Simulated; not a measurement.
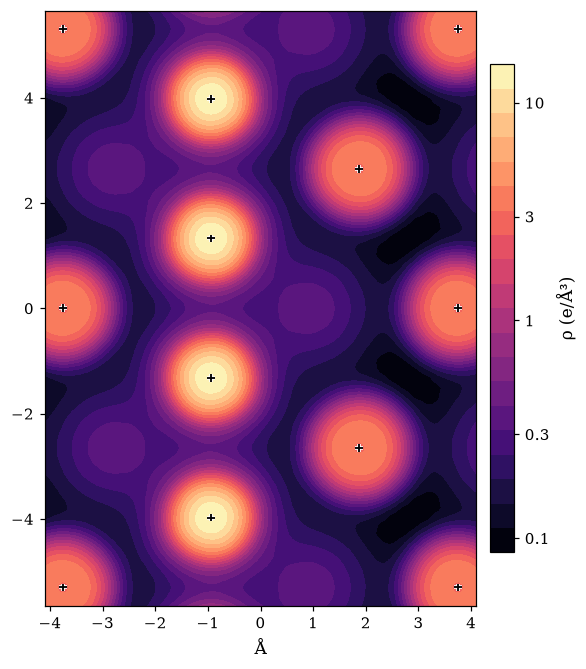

The valence pseudo-density on a plane through atoms (crosses mark nuclei in the plane).

Method: DFT r2SCAN, scalar-relativistic, plane waves, PAW.

Candidates:
A. YRh$_{2}$, a = 7.50 Å, b = 7.50 Å, c = 7.50 Å, α = 90.00°, β = 90.00°, γ = 90.00°. Space group Fd-3m; computed without spin polarisation.
B. HfN, a = 4.55 Å, b = 4.55 Å, c = 4.55 Å, α = 90.00°, β = 90.00°, γ = 90.00°. Space group Fm-3m; computed pressure about −4 GPa in this cell; computed without spin polarisation.
C. MgS, a = 4.05 Å, b = 4.05 Å, c = 6.49 Å, α = 90.00°, β = 90.00°, γ = 120.00°. Space group P6₃mc; a cell that goes back to a database of computed crystals (as listed there, or changed since), not necessarily the ambient phase.

Which system is this?

Candidate A: YRh$_{2}$ on the (101) plane of the conventional cell, which holds Y and Rh. Rh–Rh (2.65 Å): ρ at the midpoint is about 0.39 e/Å³. Y–Rh (3.11 Å): ρ is about 0.18 e/Å³ halfway.

Wall-clock times: r2SCAN single point (2 runs, 2 to 4 atoms), 26 to 63 s each on one thread of Arm Neoverse V2; r2SCAN cell relaxation (6 atoms), 93 s on one thread of Arm Neoverse V1. This isn't a like-for-like benchmark. The hosts were shared with other jobs. The program was a development build.
